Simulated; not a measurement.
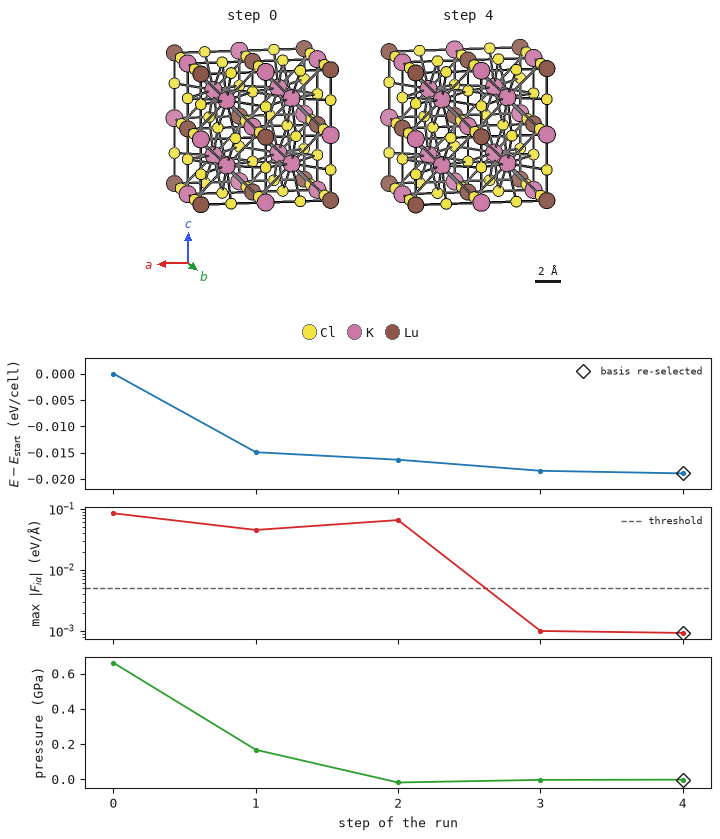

First and last geometry of a relaxation of solid K₃LuCl₆ (set up in Fm-3m), with the history of the run. The picture is a ball-and-stick view of the conventional cell (4 times the calculation's cell), seen from a free direction. Lengths and directions refer to the drawn axes.

Theory: DFT PBE, scalar-relativistic, plane waves, PAW. (plane-wave cutoff 420 eV; k-point mesh 4 × 4 × 4; occupations gaussian; smearing width 0.02 eV; no spin polarisation; cell and atoms relaxed; force threshold 0.005 eV/Å; at most 80 steps)

**What do the curves and the structures tell?**

It converged. Over 3 accepted moves (4 points after the start) the energy falls by 18.9 meV per cell of the calculation. The largest force component goes from 0.085 to 0.00093 eV/Å. Pressure: 0.66 GPa at the start and 0.00 GPa at the end. At 1 point the geometry stayed and the basis and grid were re-selected for the new cell (energy shift of 0.5 meV per cell of the calculation at most each time). The largest moves relative to the cell, 0.007 Å, are those of Cl atoms. K and Lu stay in place. Cell: a = b = c 10.998 → 11.111 Å (+1.0 %). Volume +3.1 %. Near-neighbour distances that change, for instance: Cl–K 3.893 → 3.933 Å, Cl–K 2.935 → 2.972 Å, Cl–Lu 2.564 → 2.583 Å. The space group stays Fm-3m (No. 225). The run took 13 s on 8 threads of Intel(R) Xeon(R) Platinum 8259CL CPU @ 2.50GHz (Skylake/Cascade Lake) (shared host), peak memory 1.2 GiB.
